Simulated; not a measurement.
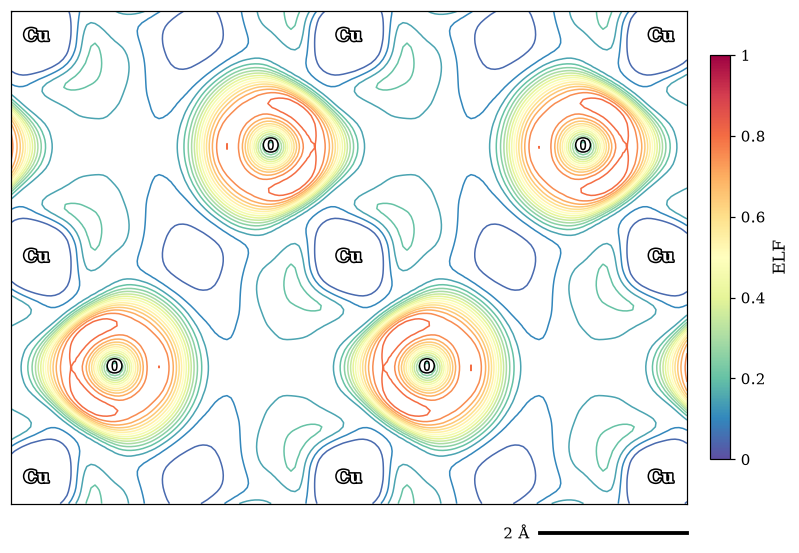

The picture shows: Cu2O. Electron localisation function on the (011̄) plane of the conventional cell.

Space group Pn-3m; computed pressure about 3 GPa in this cell.

All numbers below come from an electronic-structure code, Kohn-Sham DFT of a periodic cell, PBE, all-electron PAW datasets made for the crystal.

In a PAW calculation such maps are meaningful between the atoms, not at the nuclei.

Input

```
crystal:
  lattice:
    - [4.26, 0.0, 0.0]
    - [0.0, 4.26, 0.0]
    - [0.0, 0.0, 4.26]
  atoms:
    - { symbol: Cu, position: [0.75, 0.25, 0.75] }
    - { symbol: Cu, position: [0.75, 0.75, 0.25] }
    - { symbol: Cu, position: [0.25, 0.75, 0.75] }
    - { symbol: Cu, position: [0.25, 0.25, 0.25] }
    - { symbol: O, position: [0.5, 0.5, 0.5] }
    - { symbol: O, position: [0.0, 0.0, 0.0] }
kpoints:
  mp_grid: { grid: [6, 6, 6] }
scf:
  occupations: { method: fermi_dirac, width: 0.05 }
hamiltonian:
  xc: pbe
  pseudopotentials: { kind: all_electron, datasets: crystal }
output:
  forces: true
  stress: true
  eigenvalues: true
  efg: {}
  elf: true
  volumetric_format: npy
```

Launched as:

```sh
dft run input.yaml --threads 4 --pin off --max-ram 12288MiB --backend cpu --events-out ev --progress --plain --runs-dir out
```

Below, planes, directions and counts refer to the conventional cell (a = 4.26 Å, b = 4.26 Å, c = 4.26 Å, α = 90.00°, β = 90.00°, γ = 90.00°).

> Read the bonding off the picture.

Atoms in the plane: Cu and O.
Cu–O (1.84 Å): the ELF peaks at about 0.85 in the valence shell of O, 0.6 Å from its nucleus, and is about 0.25 at the midpoint: no localised pair shows between them.

> Does the calculation give a band gap?

It is gapped, with a Kohn–Sham gap of 0.54 eV on the k-point mesh, an upper bound to the gap of this method.

Time and hardware: the run behind this (6 atoms in its input) took 19 s of wall time on 4 threads of Intel Xeon at 2.5 GHz (Skylake/Cascade Lake), with a peak memory of 0.9 GiB. The host was shared, so the time is rough. The program was a development build.
